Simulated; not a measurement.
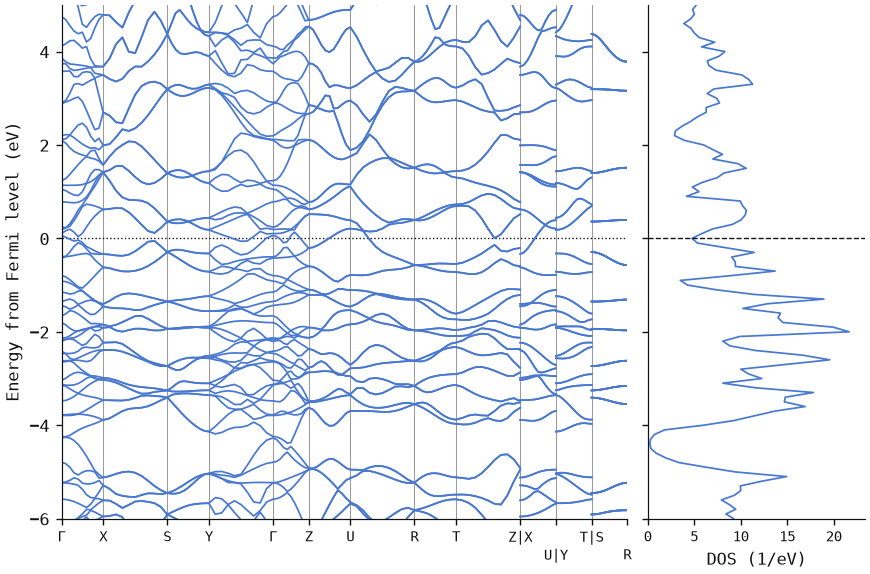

Band structure and density of states. Energies are counted from the Fermi level.

Which of these calculations gave it?
A. CdS, space group Fm-3m (No. 225), 2 atoms in the cell; PBE
B. CoPW, space group Pnma, 12 atoms in the cell; PBE, no spin polarisation
C. MnI$_{2}$, space group P-3m1 (No. 164), 3 atoms in the cell; r2SCAN

Answer. B. A metal: bands cross the Fermi level along this path. The last band that the electron count would fill rises to 0.28 eV above the Fermi level between X and U, leaving holes there, and the next band dips to 0.06 eV below it between Y and Γ, holding electrons: an overlap of 0.35 eV. At R the nearest levels lie 0.57 eV below and 0.39 eV above the Fermi level. A primitive orthorhombic lattice: the path Γ–X–S–Y–Γ–Z–U–R–T–Z|X–U|Y–T|S–R runs through the special points of its Brillouin zone.

Level of theory: DFT PBE, scalar-relativistic, plane waves, PAW, no spin polarisation, 6×10×6 k mesh, 420 eV cutoff, Gaussian smearing of 0.1 eV.

The run has no spin polarisation, so a magnetic state may lie lower. Spin-orbit coupling is left out, which matters for W.

Wall-clock times: PBE single point (2 runs, 2 to 12 atoms), 14 s to 2.8 min each on 1 to 2 threads; r2SCAN single point (3 atoms), 2.4 min on one thread. They ran on Arm Neoverse V2. Each time covers all that its run computed. The hosts were shared, so the times are rough. The program was a development build.
